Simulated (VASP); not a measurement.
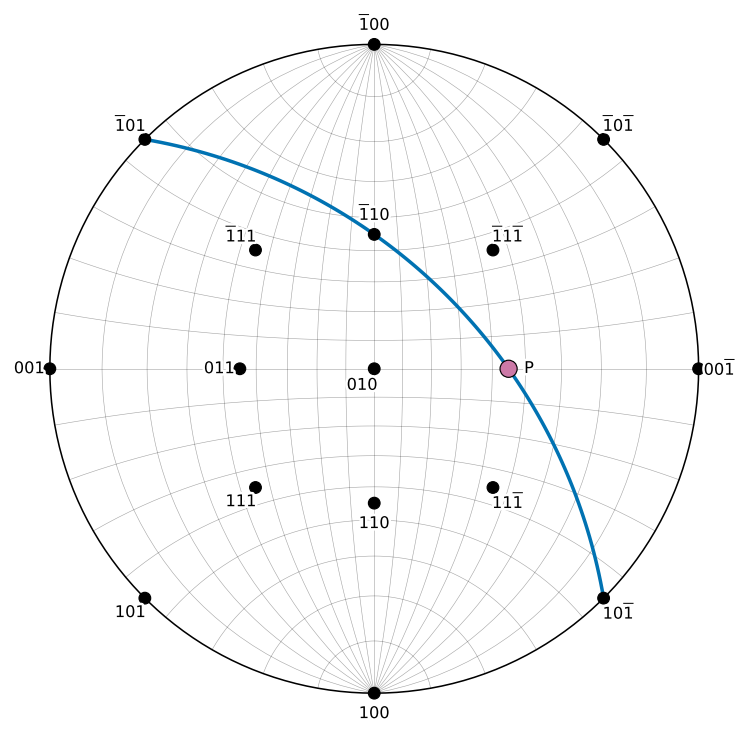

Crystal: TmN, an entry of the Crystallography Open Database, as set up for an electronic-structure calculation. Stereographic projection of plane normals (upper hemisphere) centred on (0 1 0). Symmetry computed with spglib at a tolerance of 0.002 Å; standard conventional cell.

a = 4.809 Å, b = 4.809 Å, c = 4.809 Å, α = 90.00°, β = 90.00°, γ = 90.00°.

> Index the pole marked P.

P is (0 1 −1), 45.0° from the centre.

> Which zone does the coloured great circle trace?

The zone [1 1 1]: its poles satisfy h + k + l = 0.

> What is the angle between the normals of (0 0 1) and (0 1 −1), and what are their d_hkl = 1/|g|?

135.0°; d = 4.809 Å and 3.400 Å.

Timing: the PBE single point behind this (2 atoms in its input) took 2.9 min on one MPI rank of Intel Xeon 6975P-C (Granite Rapids). Launch command: `mpirun -np 1 vasp_std > vasp.out`. The host was shared, so the time is rough.
